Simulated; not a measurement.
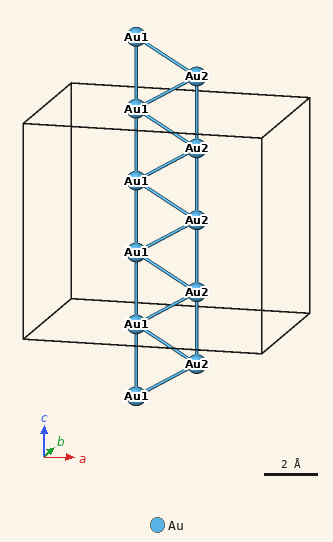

The input geometry (ball-and-stick view of the 3 repeat of the cell, with the vacuum cut short, seen slightly off an axis; bonded neighbours outside the cell are drawn too; atoms are numbered from 1 in the order of the input).

## Run report: Au, geometry relaxation (part 1 of 3)

- system: Au (2 atoms in the cell)
- method: DFT PBE, scalar-relativistic, plane waves, PAW, spin-polarised

The structure derives from an entry of the Crystallography Open Database. It belongs to a series of runs on one base structure; here: strip chain of atoms. Figures and captions count atoms from 1; the log counts them from 0 in places.

The input
```yaml
crystal:
  lattice:
    - [11.4, 0.0, 0.0]
    - [0.0, 9.3, 0.0]
    - [0.0, 0.0, 2.8049795282]
  atoms:
    - { symbol: Au, position: [0.3955444565, 0.5, 0.0], spin: 0.5 }
    - { symbol: Au, position: [0.6044555435, 0.5, 0.5], spin: 0.5 }
basis:
  ecutwfc: 420
kpoints:
  mp_grid: { grid: [1, 1, 23] }
hamiltonian:
  xc: pbe
scf:
  occupations: { method: gaussian, width: 0.05 }
output:
  forces: true
  stress: true
  eigenvalues: true
  populations: true
  write_density: true
  write_potential: true
  elf: true
  volumetric_format: npy
magnetization:
  spin_polarized: true
relax:
  adjacent_minimum: "off"
  f_tol: 0.01
  max_steps: 45
  cell: { fix: [a, b, alpha, beta, gamma], stress_tol: 0.03 }
```

Machine: 2 threads of Arm Neoverse V2, 24 GiB of memory available, shared host.

Launched with:
```bash
dft run input.yaml --threads 2 --pin off --max-ram 5120MiB --backend cpu --events-out ev --progress --plain --runs-dir out
```

The program's output
```
Engine: dft, aarch64-unknown-linux-gnu
Pseudopotentials: kind: paw
Pseudopotential: Au, paw, valence charge 19, recommended cutoff 420 eV (normal), Au.paw
Functional definition: PBE
  parameter kappa = 0.804
  parameter beta = 0.06672455060314922
  exchange = pbe_x(kappa = kappa, mu = beta*pi^2/3)
  correlation = pbe_c(beta = beta)
Crystal: 2 atoms, lattice volume = 297.384 Å³
Basis set: ecut = 420 eV, 5809 PW (Γ), exchange–correlation on 160×128×40 points (8 copies of the dense FFT grid, shifted against one another)
Bands: 24, of which v1, the nominal top of the filled ones, is band 19 counted from 1 (18 counted from 0)
Symmetry: 8 space group operations
Space group: Pmma (ITA 51), of the structure as read, at distance tolerance 6.7e-5 Å
Magnetic group: BNS 51.289 (UNI 387), of the structure as read, at distance tolerance 6.7e-5 Å
k-points: 12 of 23
Non-local potential: Au, projectors of the file, l = 0: 3, l = 1: 2, l = 2: 2, l = 3: 1
PAW form: soft (Blöchl's): semilocal exchange-correlation on the pseudo side does not see the compensation charge
PAW one-centre angular grid: Au, 590 points (default); XC on 64 Gauss nodes
Initial density: superposition of atomic densities (neutral atoms: chi_scale 0, normalization atom)
Starting moments: Σ|m| = 1 μB on 2 of 2 sites
Initial wavefunctions: pseudopotential atomic-orbital guess
Functional: x = pbe(κ = 0.804, μ = 0.2195149727645171), c = pbe(β = 0.06672455060314922)
iter 1 solved again at ethr=2.82e-3 eV; its pass at ethr=3.10e-3 eV (dr2=1.07e0 eV) is discarded
SCF iter   1: F=—  HF=-26296.883236 eV  |F-HF|=—  |Δ(HF+E_count)|=         —  Δρ=1.72e-2 (↑1.72e-2 ↓7.23e-3)  dr2=1.11e0  dr2_m=2.44e-1  M=0.089 μB ∫|m|=0.116 μB  β_m=0.30  ethr=2.82e-3  ⟨swp⟩=1.0  Hψ=3572  notcnv=0
preconditioner: auto → LDOS  [metal: Δε(μ)=0.032 eV  Ē_g=6.761 eV  σ=0.050 eV  W_gap=0.35  n_scr=30 (ndim 8)  ℏωp=10.1 eV  f_vac=0.757  D(μ)=1.83/eV (n_scr^D=8)]
spin=Collinear: LDOS preconditioning applied to the charge; magnetization (m = ρ↑ − ρ↓) channel mixes plain (no charge-response kernel on spin).
SCF iter   2: F=—  HF=-26296.676358 eV  |F-HF|=—  |Δ(HF+E_count)|=   2.07e-1  Δρ=1.02e-2 (↑1.02e-2 ↓5.88e-3)  dr2=2.53e-1  dr2_m=1.28e-1  M=0.085 μB ∫|m|=0.102 μB  β_m=0.30  ethr=2.82e-3  ⟨swp⟩=2.9  Hψ=951  notcnv=0
preconditioner: auto → Resta (q_TF=auto, 1.936 Å⁻¹)  ε∞=3.1  [insulator: Δε(μ)=0.069 eV  Ē_g=6.956 eV  σ=0.050 eV  W_gap=0.67  n_scr=30 (ndim 8)  ℏωp=10.1 eV  f_vac=0.760  D(μ)=1.28/eV (n_scr^D=8)  ε∞_Penn≈3.1  vacuum switching on, ρ_ref=3.5e-3 e/Å³]
spin=Collinear: Resta preconditioning applied to the charge; magnetization (m = ρ↑ − ρ↓) channel mixes plain (no charge-response kernel on spin).
SCF iter   3: F=—  HF=-26296.636179 eV  |F-HF|=—  |Δ(HF+E_count)|=   4.02e-2  Δρ=5.51e-3 (↑5.19e-3 ↓5.51e-3)  dr2=2.71e-2  dr2_m=6.73e-2  M=0.078 μB ∫|m|=0.088 μB  β_m=0.30  ethr=6.67e-4  ⟨swp⟩=2.0  Hψ=1068  notcnv=0  defer=7
SCF iter   4: F=—  HF=-26296.647421 eV  |F-HF|=—  |Δ(HF+E_count)|=   1.12e-2  Δρ=3.80e-3 (↑3.40e-3 ↓3.80e-3)  dr2=2.03e-3  dr2_m=3.48e-2  M=0.076 μB ∫|m|=0.080 μB  β_m=0.30  ethr=7.14e-5  ⟨swp⟩=2.0  Hψ=974  notcnv=0  defer=11
SCF iter   5: F=—  HF=-26296.652491 eV  |F-HF|=—  |Δ(HF+E_count)|=   5.07e-3  Δρ=2.63e-3 (↑2.60e-3 ↓2.63e-3)  dr2=3.94e-4  dr2_m=1.85e-2  M=0.066 μB ∫|m|=0.069 μB  β_m=0.30  ethr=5.34e-6  ⟨swp⟩=1.8  Hψ=779  notcnv=0  defer=11
SCF iter   6: F=—  HF=-26296.655082 eV  |F-HF|=—  |Δ(HF+E_count)|=   2.59e-3  Δρ=1.92e-3 (↑1.92e-3 ↓1.90e-3)  dr2=1.02e-4  dr2_m=9.90e-3  M=0.057 μB ∫|m|=0.060 μB  β_m=0.30  ethr=1.04e-6  ⟨swp⟩=2.0  Hψ=863  notcnv=0  defer=11
SCF iter   7: F=—  HF=-26296.656295 eV  |F-HF|=—  |Δ(HF+E_count)|=   1.21e-3  Δρ=1.40e-3 (↑1.39e-3 ↓1.40e-3)  dr2=3.48e-6  dr2_m=5.30e-3  M=0.051 μB ∫|m|=0.053 μB  β_m=0.30  ethr=2.68e-7  ⟨swp⟩=2.4  Hψ=946  notcnv=0  defer=11
Mixer restart at iter 7: flushing history
spin-set hold released at iteration 7 (site moments contracting): the magnetisation degrees of freedom join the quasi-Newton model from the next iteration; the mixer history was flushed
SCF iter   8: F=—  HF=-26296.656967 eV  |F-HF|=—  |Δ(HF+E_count)|=   6.72e-4  Δρ=1.02e-3 (↑1.02e-3 ↓1.02e-3)  dr2=2.07e-6  dr2_m=2.86e-3  M=0.045 μB ∫|m|=0.047 μB  β_m=0.65  ethr=9.16e-9  ⟨swp⟩=3.0  Hψ=1196  notcnv=0  defer=11
SCF iter   9: F=—  HF=-26296.657788 eV  |F-HF|=—  |Δ(HF+E_count)|=   8.21e-4  Δρ=6.26e-5 (↑6.26e-5 ↓5.70e-5)  dr2=3.79e-6  dr2_m=9.38e-6  M=0.024 μB ∫|m|=0.025 μB  β_m=0.80  ethr=5.44e-9  ⟨swp⟩=3.1  Hψ=1324  notcnv=0  defer=11
SCF iter  10: F=—  HF=-26296.657767 eV  |F-HF|=—  |Δ(HF+E_count)|=   2.06e-5  Δρ=4.35e-5 (↑3.92e-5 ↓4.35e-5)  dr2=2.14e-6  dr2_m=4.48e-6  M=0.019 μB ∫|m|=0.020 μB  β_m=0.90  ethr=5.44e-9  ⟨swp⟩=2.5  Hψ=1114  notcnv=0  defer=11
SCF iter  11: F=—  HF=-26296.657783 eV  |F-HF|=—  |Δ(HF+E_count)|=   1.63e-5  Δρ=3.22e-5 (↑3.22e-5 ↓2.74e-5)  dr2=2.22e-6  dr2_m=2.21e-6  M=0.014 μB ∫|m|=0.015 μB  β_m=0.95  ethr=5.44e-9  ⟨swp⟩=2.6  Hψ=1073  notcnv=0  defer=11
SCF iter  12: F=—  HF=-26296.657800 eV  |F-HF|=—  |Δ(HF+E_count)|=   1.64e-5  Δρ=1.05e-5 (↑1.02e-5 ↓1.05e-5)  dr2=2.07e-7  dr2_m=2.43e-7  M=0.005 μB ∫|m|=0.005 μB  β_m=0.98  ethr=5.44e-9  ⟨swp⟩=2.9  Hψ=1123  notcnv=0  defer=11
SCF iter  13: F=—  HF=-26296.657802 eV  |F-HF|=—  |Δ(HF+E_count)|=   2.10e-6  Δρ=4.82e-6 (↑4.81e-6 ↓4.82e-6)  dr2=2.24e-7  dr2_m=1.89e-8  M=0.001 μB ∫|m|=0.001 μB  β_m=0.82  ethr=2.63e-10  ⟨swp⟩=13.8  Hψ=4472  notcnv=0
SCF iter  14: F=—  HF=-26296.657802 eV  |F-HF|=—  |Δ(HF+E_count)|=   6.56e-8  Δρ=5.13e-7 (↑4.59e-7 ↓5.13e-7)  dr2=4.08e-10  dr2_m=5.87e-10  M=-0.000 μB ∫|m|=0.000 μB  β_m=0.91  ethr=2.63e-10  ⟨swp⟩=7.9  Hψ=4043  notcnv=0
SCF iter  15: F=-26296.657802 eV  HF=-26296.657802 eV  |F-HF|=1.86e-10  |Δ(HF+E_count)|=   2.29e-9  Δρ=8.73e-8 (↑7.98e-8 ↓8.73e-8)  dr2=2.98e-11  dr2_m=1.47e-11  M=-0.000 μB ∫|m|=0.000 μB  ethr=1.07e-12  ⟨swp⟩=7.8  Hψ=3205  notcnv=0
WARN: the starting moments were not kept: the SCF closed with an absolute magnetisation of 6.6e-6 μB, where they sum to 1 μB in size (2 sites). That is at most 0.1 of that sum. Measured as dr2_m measures the in/out step, that magnetisation stands 4.5e-12 eV from none, at or under the dr2_threshold of 1.0e-7 eV: it is no larger than a step whose dr2_m would equal this threshold. The system may hold no moment; this SCF shows only that its start led to no more than that. To try another start: raise the starting moments (crystal.atoms[].spin, magnetization.per_species, magnetization.initial_magnetization, or on a non-collinear deck that types none of these the spinor_matrix: blocks that start its atoms; where the total moment is fixed, keep their sum and leave initial_magnetization as it is; typed ones take the place of any that the run laid by itself, positive ones on a crystal's lanthanoids without a Hubbard term where scf.initial_density.shell_occupations: [] is typed) or, if the notice of its spin-set hold's release reads "site moments contracting" or "site moments show no strong build", lengthen the hold (scf.mixing.spin_hold: { on: { confirm: 4 } }). Each may lead to a state that holds a moment. A second SCF, from the converged charge density, with the starting moments and any scf.initial_density.shell_occupations laid on it anew, would have followed, and was not run: the deck does not ask for one (magnetization.retry_lost_moments is false, the default). To let it run, set magnetization.retry_lost_moments: true and run the deck again, where that key's refused combinations let it; where memory then withholds it, that run's warning says so.
SCF 1 converged in 15 iterations: F = -26296.657802 eV  dr2 = 2.98e-11
  greatest PAW one-centre occupation: 1.000 electrons in one spin orbital (limit 2), on the Au atom at site 1 (counted from 0), in its partial waves of l = 0
relax step   1: F+E_penalty+E_count = -26296.65780186 eV  Δ(F+E_penalty+E_count) = +0.000e0 eV  max|allowed force component| = 1.539e-1 eV/Å  Δτ_max = 0.0000 Å  P = -0.747 GPa  Ω = 297.384 Å³  fix = [a, b, alpha, beta, gamma]  reactions: a -0.190, b -0.006 GPa  (15 SCF iters, dr2 threshold 1.00e-7 eV, accepted)
Crystal: 2 atoms, lattice volume = 282.888 Å³
Basis set: ecut = 420 eV, 5553 PW (Γ), exchange–correlation on 160×128×40 points (8 copies of the dense FFT grid, shifted against one another)
Initial density: handed on by an earlier stage of this run
Starting moments: Σ|m| = 1 μB on 2 of 2 sites; this step starts from the density that it was given
Initial wavefunctions: those handed on with the density
iter 1 solved again at ethr=3.15e-5 eV; its pass at ethr=3.10e-3 eV (dr2=1.20e-2 eV) is discarded
SCF iter   1: F=—  HF=-26296.771676 eV  |F-HF|=—  |Δ(HF+E_count)|=         —  Δρ=1.36e-3 (↑1.36e-3 ↓8.62e-4)  dr2=1.21e-2  dr2_m=5.38e-4  M=0.005 μB ∫|m|=0.006 μB  β_m=0.30  ethr=3.15e-5  ⟨swp⟩=2.0  Hψ=3317  notcnv=0
preconditioner: auto → LDOS  [metal: Δε(μ)=0.005 eV  Ē_g=7.494 eV  σ=0.050 eV  W_gap=0.06  n_scr=30 (ndim 8)  ℏωp=10.4 eV  f_vac=0.760  D(μ)=1.96/eV (n_scr^D=10)]
spin=Collinear: LDOS preconditioning applied to the charge; magnetization (m = ρ↑ − ρ↓) channel mixes plain (no charge-response kernel on spin).
SCF iter   2: F=—  HF=-26296.769588 eV  |F-HF|=—  |Δ(HF+E_count)|=   2.09e-3  Δρ=7.86e-4 (↑7.86e-4 ↓5.03e-4)  dr2=2.90e-3  dr2_m=2.78e-4  M=0.004 μB ∫|m|=0.005 μB  β_m=0.43  ethr=3.15e-5  ⟨swp⟩=2.5  Hψ=812  notcnv=0
SCF iter   3: F=—  HF=-26296.769216 eV  |F-HF|=—  |Δ(HF+E_count)|=   3.72e-4  Δρ=2.61e-4 (↑2.61e-4 ↓1.98e-4)  dr2=2.61e-4  dr2_m=4.57e-5  M=0.003 μB ∫|m|=0.003 μB  β_m=0.59  ethr=7.63e-6  ⟨swp⟩=2.4  Hψ=850  notcnv=0
SCF iter   4: F=—  HF=-26296.769292 eV  |F-HF|=—  |Δ(HF+E_count)|=   7.59e-5  Δρ=4.98e-5 (↑4.90e-5 ↓4.98e-5)  dr2=2.60e-5  dr2_m=3.78e-7  M=0.001 μB ∫|m|=0.001 μB  β_m=0.58  ethr=6.87e-7  ⟨swp⟩=2.2  Hψ=964  notcnv=0
SCF iter   5: F=—  HF=-26296.769320 eV  |F-HF|=—  |Δ(HF+E_count)|=   2.79e-5  Δρ=2.41e-5 (↑2.41e-5 ↓2.39e-5)  dr2=7.40e-6  dr2_m=3.35e-8  M=0.001 μB ∫|m|=0.001 μB  β_m=0.67  ethr=6.85e-8  ⟨swp⟩=2.0  Hψ=842  notcnv=0
SCF iter   6: F=—  HF=-26296.769325 eV  |F-HF|=—  |Δ(HF+E_count)|=   5.05e-6  Δρ=5.97e-6 (↑5.97e-6 ↓4.95e-6)  dr2=3.78e-7  dr2_m=1.68e-8  M=0.001 μB ∫|m|=0.001 μB  β_m=0.84  ethr=1.95e-8  ⟨swp⟩=2.0  Hψ=924  notcnv=0
iter 7 did not close the SCF: its close was put off for a magnetic moment that had not settled (scf_convergence_deferred on its scf_iter line)
SCF iter   7: F=-26296.769325 eV  HF=-26296.769325 eV  |F-HF|=1.67e-8  |Δ(HF+E_count)|=   2.97e-7  Δρ=2.10e-6 (↑2.10e-6 ↓1.51e-6)  dr2=2.83e-8  dr2_m=4.14e-9  M=0.000 μB ∫|m|=0.001 μB  β_m=0.91  ethr=5.26e-10  ⟨swp⟩=12.2  Hψ=4167  notcnv=0
iter 8 did not close the SCF: its close was put off for a magnetic moment that had not settled (scf_convergence_deferred on its scf_iter line)
SCF iter   8: F=-26296.769325 eV  HF=-26296.769325 eV  |F-HF|=4.40e-9  |Δ(HF+E_count)|=   3.57e-8  Δρ=9.08e-7 (↑8.48e-7 ↓9.08e-7)  dr2=8.22e-10  dr2_m=1.80e-9  M=0.000 μB ∫|m|=0.000 μB  β_m=0.95  ethr=7.45e-11  ⟨swp⟩=7.0  Hψ=3588  notcnv=0
iter 9 did not close the SCF: its close was put off for a magnetic moment that had not settled (scf_convergence_deferred on its scf_iter line)
SCF iter   9: F=-26296.769325 eV  HF=-26296.769325 eV  |F-HF|=1.54e-9  |Δ(HF+E_count)|=   9.02e-9  Δρ=5.52e-7 (↑5.52e-7 ↓5.29e-7)  dr2=6.41e-11  dr2_m=7.36e-10  M=0.000 μB ∫|m|=0.000 μB  β_m=0.98  ethr=2.16e-12  ⟨swp⟩=5.0  Hψ=3292  notcnv=0
iter 10 did not close the SCF: its close was put off for a magnetic moment that had not settled (scf_convergence_deferred on its scf_iter line)
SCF iter  10: F=-26296.769325 eV  HF=-26296.769325 eV  |F-HF|=2.36e-10  |Δ(HF+E_count)|=   5.05e-9  Δρ=2.29e-7 (↑1.97e-7 ↓2.29e-7)  dr2=4.61e-11  dr2_m=1.05e-10  M=0.000 μB ∫|m|=0.000 μB  β_m=0.99  ethr=1.00e-12  ⟨swp⟩=5.0  Hψ=3293  notcnv=0
SCF iter  11: F=-26296.769325 eV  HF=-26296.769325 eV  |F-HF|=2.18e-11  |Δ(HF+E_count)|=  8.84e-10  Δρ=5.81e-8 (↑5.81e-8 ↓5.30e-8)  dr2=2.61e-11  dr2_m=3.09e-12  M=0.000 μB ∫|m|=0.000 μB  ethr=1.00e-12  ⟨swp⟩=5.0  Hψ=3114  notcnv=0
the starting moments were not kept: the SCF closed with an absolute magnetisation of 1.5e-5 μB, where they sum to 1 μB in size (2 sites). That is at most 0.1 of that sum. Measured as dr2_m measures the in/out step, that magnetisation stands 2.4e-11 eV from none, at or under the dr2_threshold of 2.0e-7 eV: it is no larger than a step whose dr2_m would equal this threshold.
SCF 2 converged in 11 iterations: F = -26296.769325 eV  dr2 = 2.61e-11
```
